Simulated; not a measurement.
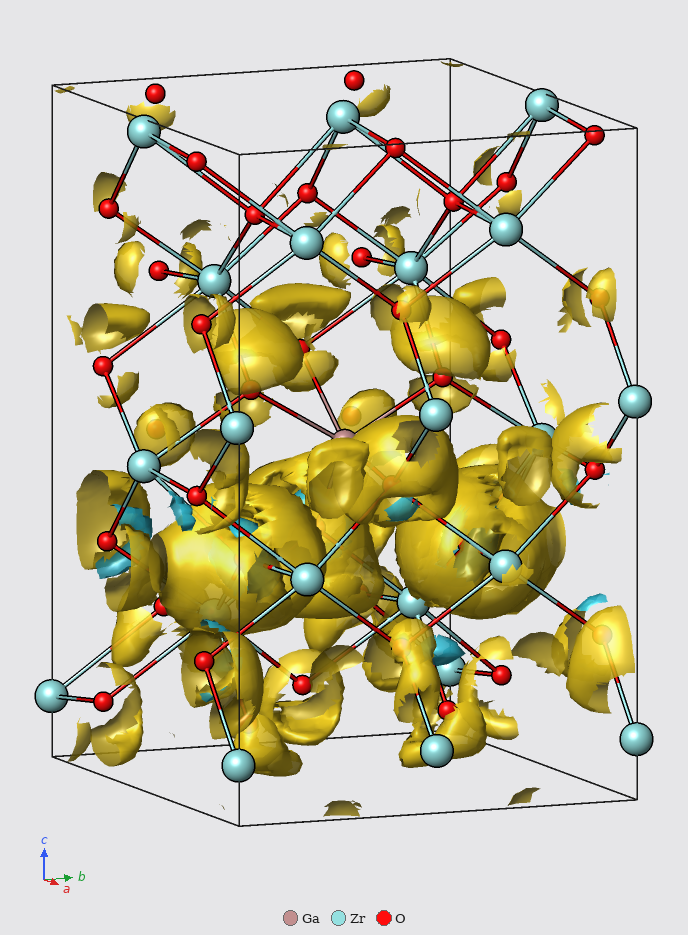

Ga on a zirconium site in ZrO2 (48-site supercell, charge −1 at the neutral defect's positions). Change of density from the neutral defect, for each electron added, positive where density is gained: yellow surfaces at +0.004 and cyan ones at −0.004 1/Å³, in the supercell (defect at the centre) seen slightly off an axis (the regions close to the nuclei are left out). Cores are masked to 0.8 Å (Ga), 1.0 Å (Zr) and 0.6 Å (O).

Host space group Pnma; k mesh 2×2×1, Gaussian smearing of 0.05 eV; spin-polarised; the charge is compensated by a uniform background, with no correction for the cell's size. The host cell comes from a database of computed structures, not from a measurement. Periodic copies of the defect are only 6.9 Å apart, so its states may overlap. The defect started at one place with small seeded moments; other sites and spin states weren't tried.

The calculation used DFT PBE, scalar-relativistic, plane waves, PAW.

Core electrons are frozen (PAW), so the fields are smoothed inside the atomic spheres.

**Where does the charge come from or go?**

The map is the change of the whole density, so it holds the host's screening as well as the carrier: about 25 % of it stands above the even share that like atoms far from the site hold, and about 15 % lies on the five atoms within 2.0 Å of the site, out of 48. The largest shares are on one O atom 1.9 Å from the site (10 %) and two O atoms 2.6 Å from the site (15 % together).
Shares are sums over atomic cells sized by the Bader volumes.
The moment goes from 1.0 to 0.0 μB.
The moment changes by about one μB, so the electron added is of one spin; this alone doesn't say whether it belongs to the defect or to a host band.
The neutral cell has no gap at its Fermi level: its highest electrons sit in a partly filled band, so moments needn't be whole; PBE's narrow gaps, its spreading of carriers and the small cell can add to this.

Run times: 4.2 min (charged defect), 18 s (perfect supercell) and 5 min (neutral defect), on 4 threads of Arm Neoverse N1, on a shared host.
